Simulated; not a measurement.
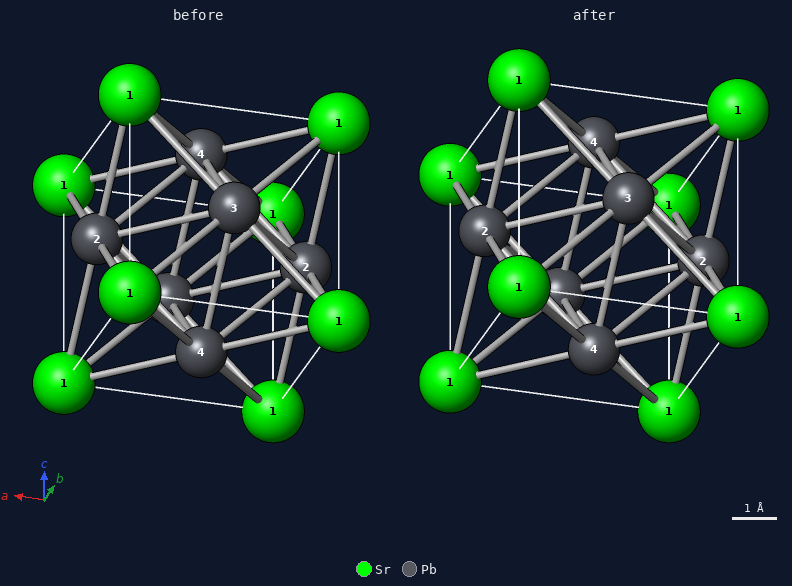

Left: a symmetric starting cell of SrPb$_{3}$. Right: the same structure after one change, at the same scale. A ball-and-stick model of the cell of the calculation, seen from a free direction.

Theory: DFT PBE, scalar-relativistic, plane waves, PAW. Settings: plane-wave cutoff 420 eV; k-point mesh 8 × 8 × 8; occupations gaussian; smearing width 0.1 eV; no spin polarisation.

### What distinguishes the right structure from the left one?

All lengths are scaled by +4.7 % (volume +14.6 %), the atoms keeping their fractional coordinates. No relaxation follows. The starting cell wasn't computed here and needn't be at equilibrium, so the pressure needn't be due to the change alone.

### How do the computed properties respond?

Near-neighbour distances before and after: Pb–Sr 3.539 → 3.704 Å, Pb–Pb 3.539 → 3.704 Å. The space group stays Pm-3m (No. 221). The pressure is −3.0 GPa (not all of it need come from the change, since the unchanged cell can be under pressure at this level too). All forces vanish by symmetry.

Run time: the PBE single point behind this (4 atoms in its input) took 19 s of wall time on one thread (processor not recorded). The command was `dft run input.yaml --threads 1 --pin off --max-ram 1331MiB --backend cpu --events-out ev --progress --plain --runs-dir out`. The program was a development build.
